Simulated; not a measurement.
# Run report: TaAl₃, single-point calculation

The run: single-point calculation of TaAl₃ (slab, 12 atoms in the cell). Method and program: DFT PBE, scalar-relativistic, plane waves, PAW, no spin polarisation.

The structure derives from an entry of the Crystallography Open Database. It belongs to a series of runs on one base structure; here: boundary: isolated. Figures and captions count atoms from 1; the log counts them from 0 in places.

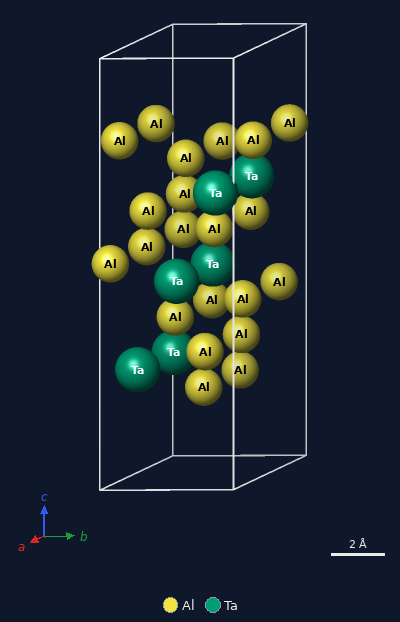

The structure (spheres-only view of the 2 × 1 repeat of the cell, with the vacuum cut short, seen slightly off an axis).

### Summary

- outcome: converged
- electrons treated: 66
- free energy: −34633.2415 eV
- work function, top face: 3.80 eV
- work function, bottom face: 4.53 eV
- Fermi energy: −4.166 eV
- gap on the k-point mesh: none (metallic)
- work function (upper face): 3.80 eV
- largest force (length of the vector): 0.489 eV/Å
- hardware: 2 threads of Intel Xeon @ 2.90GHz (Ice Lake), 16 GiB of memory available, shared host
- wall time: 66 s (CPU time 2.2 min)
- peak memory: 1.6 GiB

### Notes

Notes on the run: the k-point mesh lowers the symmetry that the run can use. Spin–orbit coupling is left out, which matters for Ta.

### Input file
```yaml
crystal:
  lattice:
    - [3.8591726226, 0.0, 0.0]
    - [-1.9295863113, 4.6971065222, 0.0]
    - [0.0, 0.0, 24.6758763636]
  atoms:
    - { symbol: Al, position: [0.2921898138, 0.5843796277, 0.3039405729] }
    - { symbol: Ta, position: [0.5843796277, 0.1687592554, 0.3395877415] }
    - { symbol: Al, position: [0.8765694415, 0.753138883, 0.3752349101] }
    - { symbol: Al, position: [0.1687592554, 0.3375185107, 0.4108820786] }
    - { symbol: Al, position: [0.4609490692, 0.9218981384, 0.4465292472] }
    - { symbol: Ta, position: [0.753138883, 0.5062777661, 0.4821764157] }
    - { symbol: Al, position: [0.0453286969, 0.0906573938, 0.5178235843] }
    - { symbol: Al, position: [0.3375185107, 0.6750370214, 0.5534707528] }
    - { symbol: Al, position: [0.6297083246, 0.2594166491, 0.5891179214] }
    - { symbol: Ta, position: [0.9218981384, 0.8437962768, 0.6247650899] }
    - { symbol: Al, position: [0.2140879522, 0.4281759045, 0.6604122585] }
    - { symbol: Al, position: [0.5062777661, 0.0125555321, 0.6960594271] }
  periodic: [true, true, false]
basis:
  ecutwfc: 420
kpoints:
  mp_grid: { grid: [10, 8, 1] }
hamiltonian:
  xc: pbe
scf:
  occupations: { method: gaussian, width: 0.1 }
output:
  forces: true
  stress: true
  eigenvalues: true
```

Launch command:
```bash
dft run input.yaml --threads 2 --pin off --max-ram 5632MiB --backend cpu --events-out ev --progress --plain --runs-dir out
```

### Log
```
Warning: crystal.periodic: the lattice vector that does not repeat stood 0.000° off the slab's normal, 24.676 Å along it as the deck builds it. The run solves the slab on a vector along the normal, 43.152 Å long, with every atom where it was (on the deck's vector they left 15.00 Å outside them, and the widest stretch free of ions among them is 0.88 Å). A fractional position that the run reports is one of the run's cell, which starts as this one, and not of the deck's: it goes into a deck with that cell's vectors. The slab on that cell runs as it stands in a deck that lists each atom with its symbol and moment, types crystal.periodic and leaves out crystal.checkpoint, crystal.saddle_side, crystal.structure_sha256, crystal.space_group, crystal.setting, crystal.reduce_to_primitive, crystal.supercell, crystal.defects and each atom's wyckoff. Where those keys changed the vectors of the plane, lay the indices of each lattice_plane and lattice_line anew on these rows. Along the normal they count this vector already. An outside_sphere can name other atoms there (type this run's as sites). In the order of the run's atom list the slab is: crystal.lattice: [[3.8591726226, 0.0, 0.0], [-1.9295863113, 4.6971065222, 0.0], [0.0, -0.0, 43.151752732151394]]; position: [0.29218981380000003, 0.5843796277, 0.17380522282178523]; position: [0.5843796276999998, 0.1687592554, 0.19418968160717812]; position: [0.8765694415, 0.753138883, 0.21457414039257094]; position: [0.1687592554, 0.3375185107, 0.2349585991207799]; position: [0.4609490692, 0.9218981384, 0.25534305790617273]; position: [0.7531388830000001, 0.5062777661, 0.27572751663438166]; position: [0.0453286969, 0.0906573938, 0.2961119754197746]; position: [0.3375185107, 0.6750370214, 0.3164964341479835]; position: [0.6297083246, 0.2594166491, 0.3368808929333763]; position: [0.9218981384, 0.8437962768, 0.3572653516615853]; position: [0.2140879522, 0.4281759045, 0.3776498104469781]; position: [0.5062777661, 0.0125555321, 0.398034269232371];
Warning: crystal.symmetry: narrowed to the stabiliser of the k-point mesh — unitary ops 2 → 1; excluded 1 operation that carries a point of the 10×8×1 mesh (shift [0, 0, 0]) off the mesh (the run samples exactly the mesh kpoints.mp_grid names, as under crystal.symmetry.detect: false, and its converged state has the mesh's symmetry, not the crystal's; ε∞, the Born charges and the force constants of a linear response (`dielectric:` by the response, `phonons.method: dfpt`) are averaged over those of the crystal's operations that the state keeps within a tolerance, where `mesh_tensors`, `unaveraged_element` or `gamma_mean_max_change_ev_ang2` stands beside them; a row that `dielectric.field_direction` solves alone is averaged likewise, with nothing beside; a Γ-centred mesh of equal divisions is mapped onto itself by every operation and keeps the whole group, as does a half-shifted one under kpoints.further_shifts: images)
crystal.periodic: the lattice vector that does not repeat stood 0.000° off the slab's normal, 24.676 Å along it as the deck builds it. The run solves the slab on a vector along the normal, 43.152 Å long, with every atom where it was (on the deck's vector they left 15.00 Å outside them, and the widest stretch free of ions among them is 0.88 Å). A fractional position that the run reports is one of the run's cell, which starts as this one, and not of the deck's: it goes into a deck with that cell's vectors. The slab on that cell runs as it stands in a deck that lists each atom with its symbol and moment, types crystal.periodic and leaves out crystal.checkpoint, crystal.saddle_side, crystal.structure_sha256, crystal.space_group, crystal.setting, crystal.reduce_to_primitive, crystal.supercell, crystal.defects and each atom's wyckoff. Where those keys changed the vectors of the plane, lay the indices of each lattice_plane and lattice_line anew on these rows. Along the normal they count this vector already. An outside_sphere can name other atoms there (type this run's as sites). In the order of the run's atom list the slab is: crystal.lattice: [[3.8591726226, 0.0, 0.0], [-1.9295863113, 4.6971065222, 0.0], [0.0, -0.0, 43.151752732151394]]; position: [0.29218981380000003, 0.5843796277, 0.17380522282178523]; position: [0.5843796276999998, 0.1687592554, 0.19418968160717812]; position: [0.8765694415, 0.753138883, 0.21457414039257094]; position: [0.1687592554, 0.3375185107, 0.2349585991207799]; position: [0.4609490692, 0.9218981384, 0.25534305790617273]; position: [0.7531388830000001, 0.5062777661, 0.27572751663438166]; position: [0.0453286969, 0.0906573938, 0.2961119754197746]; position: [0.3375185107, 0.6750370214, 0.3164964341479835]; position: [0.6297083246, 0.2594166491, 0.3368808929333763]; position: [0.9218981384, 0.8437962768, 0.3572653516615853]; position: [0.2140879522, 0.4281759045, 0.3776498104469781]; position: [0.5062777661, 0.0125555321, 0.398034269232371];
Engine: dft, x86_64-unknown-linux-gnu
Pseudopotentials: kind: paw
Pseudopotential: Al, paw, valence charge 3, recommended cutoff 420 eV (normal), Al.paw
Pseudopotential: Ta, paw, valence charge 13, recommended cutoff 420 eV (normal), Ta.paw
Functional definition: PBE
  parameter kappa = 0.804
  parameter beta = 0.06672455060314922
  exchange = pbe_x(kappa = kappa, mu = beta*pi^2/3)
  correlation = pbe_c(beta = beta)
Crystal: 12 atoms, lattice volume = 782.209 Å³
Basis set: ecut = 420 eV, 15397 PW (Γ), exchange–correlation on 54×72×600 points (8 copies of the dense FFT grid, shifted against one another)
Bands: 45, of which v1, the nominal top of the filled ones, is band 33 counted from 1 (32 counted from 0)
Symmetry: 1 space group operations
k-points: 42 of 80 (time reversal used)
Non-local potential: Al, projectors of the file, l = 0: 2, l = 1: 2, l = 2: 1
Non-local potential: Ta, projectors of the file, l = 0: 3, l = 1: 2, l = 2: 2, l = 3: 1
PAW form: soft (Blöchl's): semilocal exchange-correlation on the pseudo side does not see the compensation charge
PAW one-centre angular grid: Al, 110 points (default); XC on 64 Gauss nodes
PAW one-centre angular grid: Ta, 590 points (default); XC on 64 Gauss nodes
Initial density: superposition of atomic densities (neutral atoms: chi_scale 0, normalization atom), corrected by the library's trained network
Initial wavefunctions: pseudopotential atomic-orbital guess
Functional: x = pbe(κ = 0.804, μ = 0.2195149727645171), c = pbe(β = 0.06672455060314922)
SCF iter   1: F=—  HF=-34633.352970 eV  |F-HF|=—  |Δ(HF+E_count)|=         —  Δρ=4.28e-3  dr2=9.38e0  ethr=1.77e-3  ⟨swp⟩=16.7  Hψ=14585  notcnv=0
preconditioner: auto → LDOS  [metal: Δε(μ)=0.005 eV  Ē_g=5.303 eV  σ=0.100 eV  W_gap=0.03  n_scr=78 (ndim 8)  ℏωp=8.6 eV  f_vac=0.680  D(μ)=6.54/eV (n_scr^D=16)  β→1.0]
SCF iter   2: F=—  HF=-34633.251539 eV  |F-HF|=—  |Δ(HF+E_count)|=   1.01e-1  Δρ=2.06e-3  dr2=7.24e-1  ethr=1.77e-3  ⟨swp⟩=1.7  Hψ=2295  notcnv=0  defer=75
SCF iter   3: F=—  HF=-34633.241128 eV  |F-HF|=—  |Δ(HF+E_count)|=   1.04e-2  Δρ=3.78e-4  dr2=1.35e-2  ethr=1.10e-3  ⟨swp⟩=1.5  Hψ=1943  notcnv=0  defer=98
SCF iter   4: F=—  HF=-34633.241482 eV  |F-HF|=—  |Δ(HF+E_count)|=   3.54e-4  Δρ=1.21e-4  dr2=5.81e-4  ethr=2.05e-5  ⟨swp⟩=3.2  Hψ=3136  notcnv=0  defer=99
SCF iter   5: F=—  HF=-34633.241546 eV  |F-HF|=—  |Δ(HF+E_count)|=   6.40e-5  Δρ=5.27e-5  dr2=1.43e-4  ethr=8.81e-7  ⟨swp⟩=3.2  Hψ=3850  notcnv=0  defer=99
SCF iter   6: F=—  HF=-34633.241547 eV  |F-HF|=—  |Δ(HF+E_count)|=   7.09e-7  Δρ=1.94e-5  dr2=3.48e-5  ethr=2.16e-7  ⟨swp⟩=3.0  Hψ=3300  notcnv=0  defer=99
SCF iter   7: F=—  HF=-34633.241549 eV  |F-HF|=—  |Δ(HF+E_count)|=   2.59e-6  Δρ=7.60e-6  dr2=3.16e-6  ethr=5.27e-8  ⟨swp⟩=1.7  Hψ=2379  notcnv=0  defer=90
SCF iter   8: F=—  HF=-34633.241550 eV  |F-HF|=—  |Δ(HF+E_count)|=   4.78e-7  Δρ=3.03e-6  dr2=4.24e-7  ethr=4.79e-9  ⟨swp⟩=3.3  Hψ=3639  notcnv=0  defer=90
SCF iter   9: F=—  HF=-34633.241550 eV  |F-HF|=—  |Δ(HF+E_count)|=   6.35e-8  Δρ=1.34e-6  dr2=1.09e-7  ethr=1.52e-10  ⟨swp⟩=23.8  Hψ=12538  notcnv=0
SCF iter  10: F=-34633.241550 eV  HF=-34633.241550 eV  |F-HF|=5.71e-9  |Δ(HF+E_count)|=   1.80e-8  Δρ=5.83e-7  dr2=9.70e-9  ethr=1.52e-10  ⟨swp⟩=5.4  Hψ=6407  notcnv=0
SCF 1 converged in 10 iterations: F = -34633.241550 eV  dr2 = 9.70e-9
  greatest PAW one-centre occupation: 0.999 electrons in one spin orbital (limit 2), on the Ta atom at site 5 (counted from 0), in its partial waves of l = 0
```

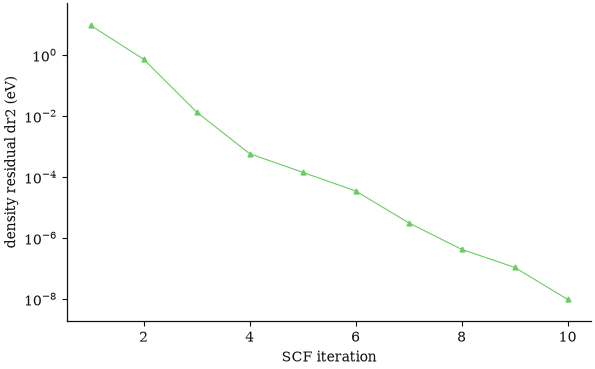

Convergence of the self-consistent field: density residual dr2 against the SCF iteration. The residual falls at every step.

```
SCF converged after 10 iterations
Free energy (F): -34633.241550 eV
Harris-Foulkes:  -34633.241550 eV  (|F-HF|=5.71e-9)
Internal energy: -34633.201432 eV  (E = F + TS)
E sigma→0 (E₀):  -34633.221491 eV
Entropy (-TS):   -0.040118 eV (-3.343 meV/atom)
Fermi energy:    -4.165501 eV
--- Per-component energies (eV) ---
  E_band       = -1444.714871
  E_kinetic    = 1298.836699
  E_local      = -161827.089744  (includes V_loc(G=0)·N_el)
  E_nonlocal   = 138.420881
  E_hartree    = 80092.685939
  E_xc         = -1008.848706
  E_vxc        = -867.069037  (∫ρ·V_xc dr)
  E_paw        = -29397.121826  (= ΣΔE_a)
  E_vpaw       = -373.203158  (= ΣTr[D̂ρ^β])
  E_aug_tail   = 0.000444  (compensation charges beyond the density's cutoff)
  E_ewald      = 76069.914880
  E_smearing   = -0.040118  (= −TS)
  E_closure    = -0.000000  (closes the sum)
  Σ components = -34633.241550   (vs F -34633.241550, Δ=0.00e0)
--- Forces (eV/Å), atoms counted from 1 ---
  atom   1  Al    -0.00032579    -0.11072542     0.26020363
  atom   2  Ta     0.00189330     0.26466979     0.41119330
  atom   3  Al    -0.00063919    -0.00045670    -0.42237976
  atom   4  Al    -0.00058006     0.03535600    -0.44106099
  atom   5  Al     0.00071586    -0.05569011    -0.12639717
  atom   6  Ta    -0.00102215    -0.15240918     0.23996275
  atom   7  Al    -0.00016920    -0.06157461    -0.02627252
  atom   8  Al    -0.00063854     0.10967625     0.04420568
  atom   9  Al     0.00180608    -0.04489689     0.15124145
  atom  10  Ta     0.00041403    -0.20759613     0.12523029
  atom  11  Al    -0.00200472     0.00876273    -0.01157724
  atom  12  Al     0.00055084     0.21488520    -0.20434487
  max |Σ_I F_I| component: 4.53e-6 eV/Å
--- 2D stress c σ (N/m, compression-positive) ---
       -3.735455       0.007694       0.000000
        0.007694      -4.824210       0.000000
        0.000000       0.000000       0.000000
  P = ½ c Tr σ = -4.2798 N/m
--- Band table (eV; the first three rows and the last of 42) ---
  k-point 0: bands = ["-72.0667", "-71.8619", "-71.7226", "-38.7312", "-38.5331", "-38.4701", "-38.4284", "-38.3930", "-38.3494", "-38.3409", "-38.3211", "-38.1521", "-14.5113", "-13.5186", "-12.1262", "-10.4379", "-9.0085", "-8.3717", "-8.1313", "-7.5734", "-7.2315", "-7.0368", "-6.5937", "-6.2125", "-6.0642", "-6.0038", "-5.8684", "-5.4378", "-5.3719", "-5.1601", "-4.7876", "-4.4780", "-4.1060", "-3.8855", "-3.6698", "-3.3506", "-3.0380", "-2.8442", "-2.0713 (-2.0713°)", "-1.9407 (-1.9406°)", "-1.5701 (-1.5701°)", "-1.5611 (-1.5611°)", "-1.1734 (-1.1734°)", "-1.0157", "-0.7659"]
  k-point 1: bands = ["-72.0667", "-71.8619", "-71.7226", "-38.7312", "-38.5331", "-38.4701", "-38.4284", "-38.3934", "-38.3494", "-38.3409", "-38.3214", "-38.1525", "-14.3945", "-13.4059", "-12.0155", "-10.3895", "-9.5647", "-8.8907", "-8.3560", "-7.6685", "-7.1318", "-6.7849", "-6.3609", "-6.1948", "-6.0523", "-5.9321", "-5.6414", "-5.4009", "-5.3623", "-5.1143", "-4.8210", "-4.3562", "-4.1534", "-3.8796", "-3.7639", "-3.3287", "-2.9248", "-2.7481", "-2.3253", "-2.1646 (-2.1646°)", "-1.6880 (-1.6880°)", "-1.6046 (-1.6046°)", "-1.1141 (-1.1141°)", "-0.9041", "-0.7461"]
  k-point 2: bands = ["-72.0667", "-71.8619", "-71.7226", "-38.7311", "-38.5331", "-38.4702", "-38.4285", "-38.3943", "-38.3495", "-38.3410", "-38.3223", "-38.1532", "-14.0488", "-13.0740", "-11.7031", "-10.7500", "-10.1771", "-9.7175", "-8.5302", "-8.1850", "-7.1765", "-7.0617", "-6.0323", "-5.8955", "-5.8061", "-5.7781", "-5.4687", "-5.2471", "-5.1997", "-5.0138", "-4.6954", "-4.3095", "-4.1907", "-3.8459", "-3.7615", "-3.4638", "-2.8467", "-2.6805", "-2.5364", "-2.3386", "-1.8957 (-1.8957°)", "-1.7174 (-1.7174°)", "-1.2331 (-1.2331°)", "-0.9199", "-0.8819"]
  k-point 41: bands = ["-72.0661", "-71.8612", "-71.7219", "-38.7277", "-38.5705", "-38.4719", "-38.4656", "-38.3905", "-38.3846", "-38.3452", "-38.3180", "-38.1489", "-11.5788", "-11.5484", "-10.9846", "-10.5820", "-9.8657", "-9.4415", "-8.8403", "-8.6605", "-8.0241", "-7.6958", "-7.4880", "-7.1034", "-6.7728", "-6.5863", "-6.2088", "-6.0561", "-5.7999", "-5.4352", "-5.3140", "-4.7672", "-4.3087", "-4.2387", "-3.6069", "-3.4133", "-2.6256", "-2.5558", "-2.3859", "-2.1219", "-1.9982", "-1.9275", "-1.5610", "-1.1111", "-0.9573"]
  ° read free of the cell's end (the report's vacuum.weakly_bound_levels)
```

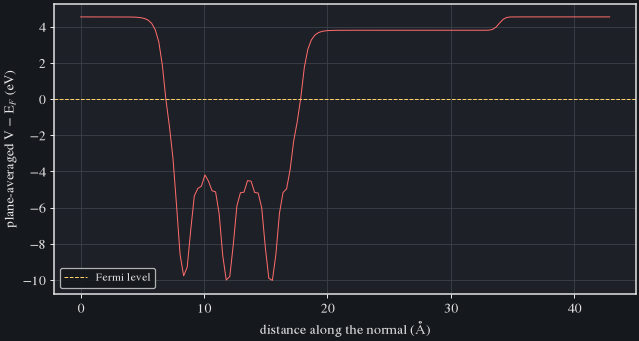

Plane average of the electrostatic potential energy of an electron across the cell, from the Fermi level. The vacuum level lies 3.80 eV above the Fermi level on the upper side and 4.53 eV on the lower.

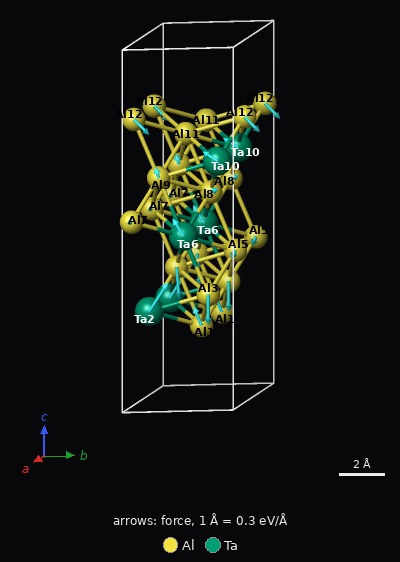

Forces on the atoms as teal arrows (ball-and-stick view of the 2 × 1 repeat of the cell, with the vacuum cut short, seen slightly off an axis; atoms are numbered from 1 in the order of the input); the smallest are left out. The largest act on Ta2 (0.49 eV/Å); Al4 (0.44 eV/Å); Al3 (0.42 eV/Å); Al12 (0.30 eV/Å), among others. The geometry is not a stationary point of this energy.
